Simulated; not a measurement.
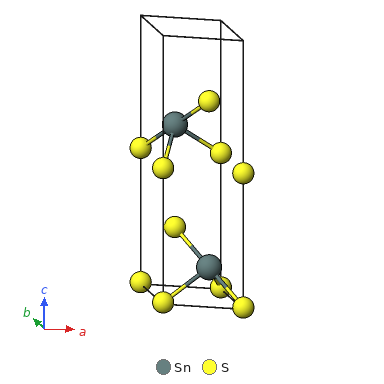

System: SnS₂, space group P6_3mc (No. 186). The picture shows the conventional cell.

The given structure:
```xyz
6
Lattice="3.6758 0.0000 0.0000 -1.8379 3.1834 0.0000 0.0000 0.0000 12.3389" Properties=species:S:1:pos:R:3 pbc="T T T"
Sn    0.0000    2.1223    7.7120
Sn    1.8379    1.0611    1.5425
S     1.8379    1.0611    9.1728
S     0.0000    2.1223    3.0034
S     0.0000    0.0000    0.0813
S     0.0000    0.0000    6.2508
```

How it was computed, with an electronic-structure code: volume and cell lengths of one structure relaxed by several density functionals; plane waves with PAW datasets, Γ-centred k mesh. All runs: no spin polarisation.

- occupations: Gaussian
- smearing width: 0.02 eV

The space group named is that of the starting cell.

Describe the result: the volume by functional. The cases: PBE+D3(BJ); LDA.

LDA gives 21.744 Å³/atom, PBE+D3(BJ) 22.635 Å³/atom.

| functional | volume (Å³/atom) | gap on the k mesh (eV) |
| --- | --- | --- |
| PBE+D3(BJ) | 22.635 | 1.076 |
| LDA | 21.744 | 0.838 |

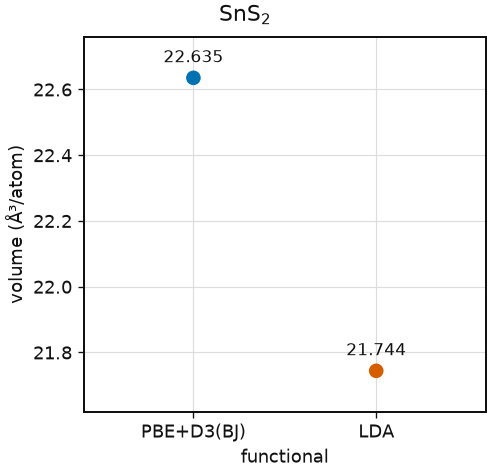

Wall time of the runs with 6 atoms in the input, where recorded: PBE+D3(BJ) cell relaxation, 38 s on 4 threads of Arm Neoverse V2; LDA cell relaxation, 4.5 min on one thread of Intel Xeon at 2.5 GHz (Skylake/Cascade Lake). This isn't a like-for-like benchmark. The hosts were shared, so the times are rough. The program was a development build.
